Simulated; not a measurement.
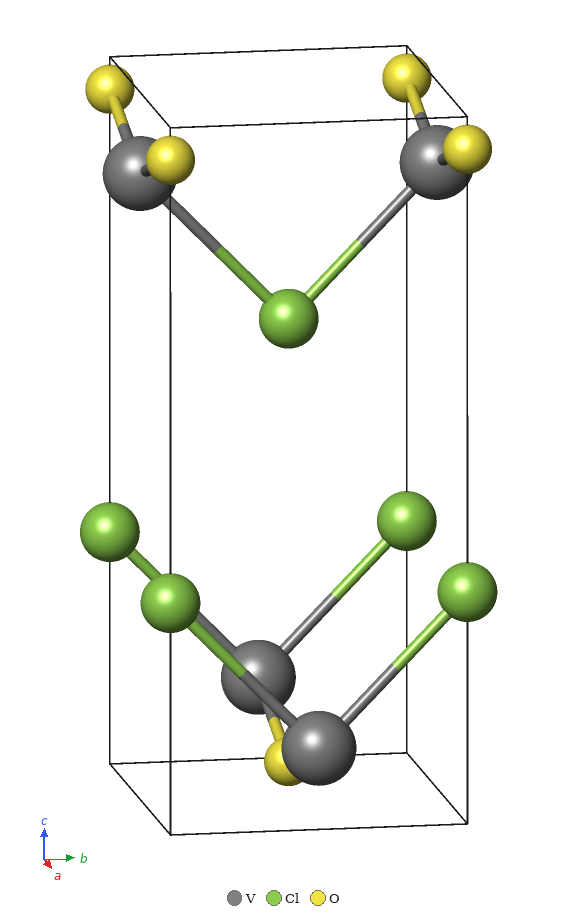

We look at a ball-and-stick model of the crystal slightly off an axis. The edges of the simulation cell are marked.

```cif
data_structure
_symmetry_space_group_name_H-M 'P 1'
_symmetry_Int_Tables_number 1
_cell_length_a 3.7340
_cell_length_b 3.2598
_cell_length_c 7.8136
_cell_angle_alpha 90.000
_cell_angle_beta 90.000
_cell_angle_gamma 90.000
_cell_volume 95.11
loop_
_atom_site_label
_atom_site_type_symbol
_atom_site_fract_x
_atom_site_fract_y
_atom_site_fract_z
_atom_site_occupancy
V1 V 0.00000 0.50000 0.11480 1
V2 V 0.50000 0.00000 0.88520 1
Cl1 Cl 0.00000 0.00000 0.32790 1
Cl2 Cl 0.50000 0.50000 0.67210 1
O1 O 0.00000 0.00000 0.95420 1
O2 O 0.50000 0.50000 0.04580 1
```

Computational set-up: DFT, PAW plane waves, PBE, plane waves up to 420 eV, the zone sampled with 6×6×3 points, Fermi-Dirac smearing of 0.042 eV, collinear spins.

Question: Predict the magnetic state of this cell.

Answer: In the lowest state found: ferromagnetic (within this cell). Site moments: 2 V +1.5 μB. The net spin moment of the whole cell is 4.0 μB, including what lies between the atoms and on sites without an arrow.

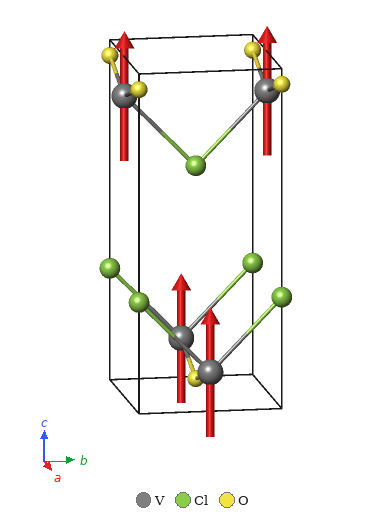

Arrows are the site magnetic moments above 0.25 μB (those induced on non-metal atoms are left out); longer means larger, and red and blue are up and down (without spin-orbit coupling the axis itself is arbitrary).

About the cell: it is a structure as deposited in the Crystallography Open Database, scaled to 96.4 % of the listed volume, and it is unrelaxed. It went into a calculation with the program.

At this level of theory the cell isn't at rest (compressed, at 6 GPa), so its distances can differ from those at equilibrium, the more so the softer the solid, and its magnetic state may change on relaxation.

The run behind this (6 atoms in its input) needed 57 s of wall time on one thread (processor not recorded). The program was a development build.
